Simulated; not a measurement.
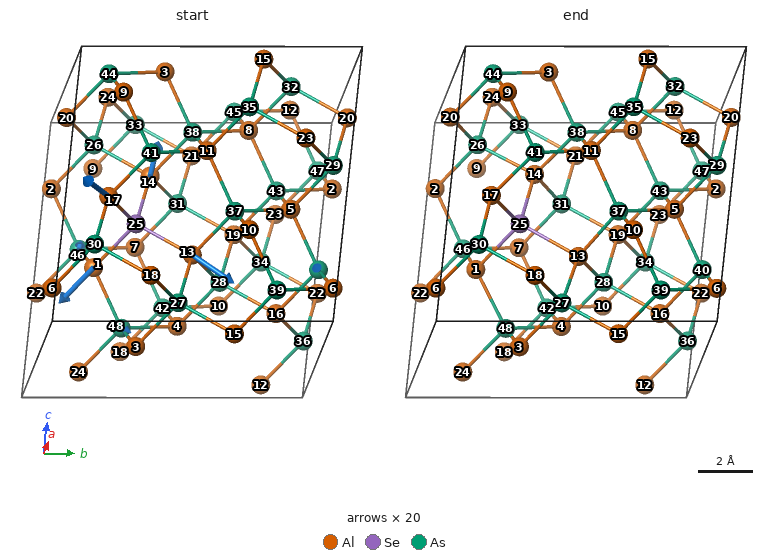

The structure of a defect cell of composition Al24As23Se before (left) and after (right) a relaxation, at one scale. The blue arrows give the displacements, magnified 20 times.

Style: ball-and-stick. Shown: the cell of the calculation, from a free direction.

Case: Se on a As site (b), charge +0, atoms relaxed at the host's cell.

Computed with DFT PBE, scalar-relativistic, plane waves, PAW. (plane-wave cutoff 420 eV; k-point mesh 2 × 2 × 2; occupations gaussian; smearing width 0.01 eV; collinear spin; atoms relaxed in a fixed cell; force threshold 0.025 eV/Å; at most 45 steps)

Summarise the run.

The energy falls by 0.168 eV per cell of the calculation in 2 geometry steps. Largest force component: 0.88 eV/Å at the start, 0.018 eV/Å at the end. The largest move is that of Al1, 0.10 Å along [−1 −1 −1]. By element the largest moves are Al 0.10 Å, As 0.02 Å. Se stays in place. The lattice vectors keep their values. Some distances before and after: Al1–Se25 2.488 → 2.593 Å, Al13–Se25 2.478 → 2.574 Å, Al13–As27 2.478 → 2.456 Å, Al13–As37 2.488 → 2.467 Å. Among the angles between lasting bonds that change: Al1–As40–Al16 109.6° → 106.7°, Al14–As31–Al21 109.3° → 106.4°, Al17–As30–Al22 109.3° → 106.5°. The program noted that the starting moments weren't kept.

Time and hardware: a run of the PBE relaxation behind this (48 atoms in its input) needed 4.4 min of wall time on 4 threads of Arm Neoverse V1, with a peak memory of 5.7 GiB. Launch command: `dft run input.yaml --threads 4 --pin off --max-ram 8192MiB --backend cpu --events-out ev --progress --plain --runs-dir out`. The machine was shared with other jobs. The program was a development build.
